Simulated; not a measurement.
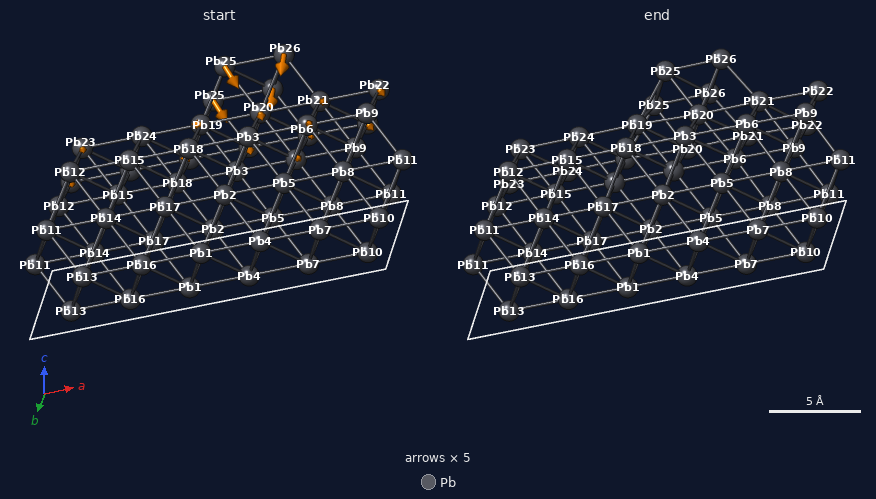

The structure of a slab of composition Pb (cut from the Fm-3m phase) before (left) and after (right) a constrained relaxation, at one scale. The orange arrows give the displacements, 5 times their true length.

Style: ball-and-stick. Shown: the 1 × 2 repeat of the cell, outlined in the plane, without the vacuum (origin shifted), from a free direction.

Case: stripe of 2 of 6 rows, two steps. 12 atoms are held fixed.

Level of theory: DFT PBEsol, scalar-relativistic, plane waves, PAW. Settings: plane-wave cutoff 420 eV; k-point mesh 2 × 12 × 1; occupations gaussian; smearing width 0.1 eV; no spin polarisation; dipole correction; atoms relaxed in a fixed cell; force threshold 0.02 eV/Å; at most 45 steps.

Summarise the run.

Over 3 geometry steps the energy falls by 0.213 eV per cell of the calculation. The largest force component left free by the constraints goes from 0.42 to 0.01 eV/Å. Pb25 moves most: 0.32 Å at 30° to the normal (−c side). The lattice vectors keep their values. Some distances before and after: Pb20–Pb25 3.489 → 3.263 Å, Pb20–Pb26 3.489 → 3.316 Å, Pb21–Pb26 3.489 → 3.337 Å, Pb19–Pb25 3.489 → 3.360 Å. The run took 9.9 min on 4 threads of Arm Neoverse V2 (shared host), peak memory 6.1 GiB.
